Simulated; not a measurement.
Take the following structure.

```
W S
1.0
     3.31086    0.00000    0.00000
    -1.65543    2.86729    0.00000
     0.00000    0.00000   18.30662
W S
1 2
Direct
  0.33333 0.66667 0.50000
  0.66667 0.33333 0.40800
  0.66667 0.33333 0.59200
```

Q: What would you see if this were drawn?

A: The material is WS₂. Content of the cell: 1 W, 2 S (Z = 1). Each W has six S in a trigonal prismatic arrangement at 2.55 Å. The S atoms are each bonded to three W in a trigonal pyramidal arrangement at 2.55 Å. Some metal-metal contacts may not be counted. The contacts within bonding distance build WS2 layers parallel to (001).

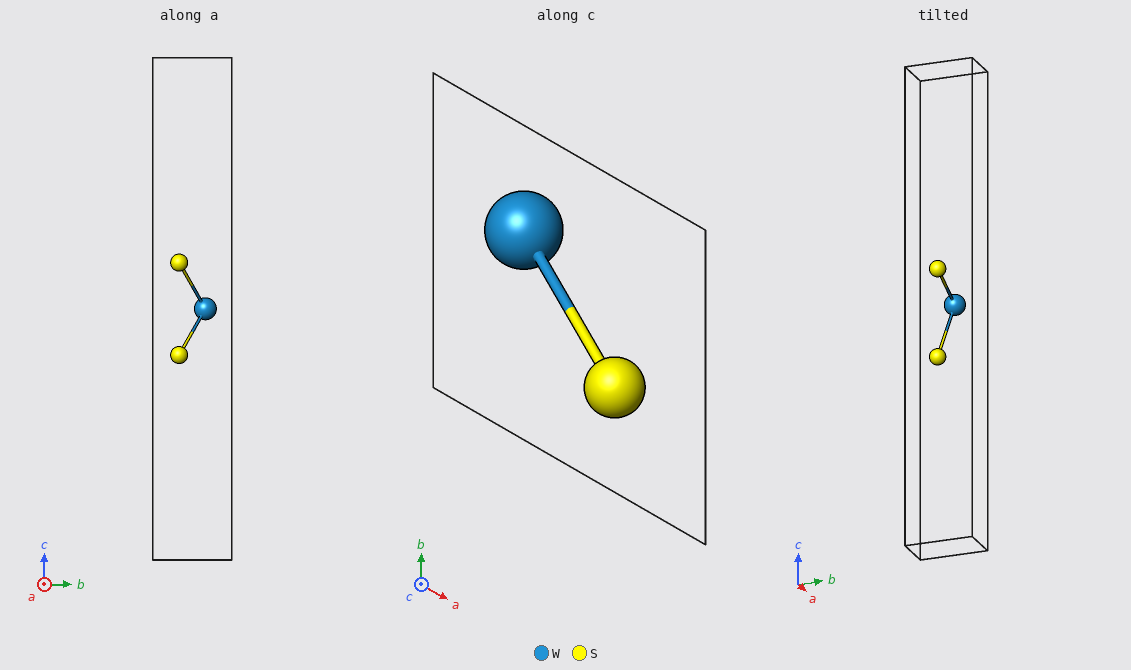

The figure gives a ball-and-stick picture of the atoms, viewed along the a axis, along the c axis and slightly off an axis. The parallelepiped is the simulation cell.

It goes back to a structure listed in the Materials Project. The cell was then strained or its atoms displaced on purpose. It was run through an electronic-structure code as a DFT input.

At this level of theory the run's own cell isn't at rest (stretched, at -7 GPa and forces up to 2.7 eV/Å), so its distances can differ from those at equilibrium, the more so the softer the solid.

The PBEsol single point behind this (3 atoms in its input) took 5.2 s of wall time on one thread of Intel Xeon 6975P-C (Granite Rapids), with a peak memory of 0.46 GiB. The command was `dft run input.yaml --threads 1 --pin off --max-ram 2560MiB --backend cpu --events-out ev --progress --plain --runs-dir out`. The host was shared, and the program was a development build.
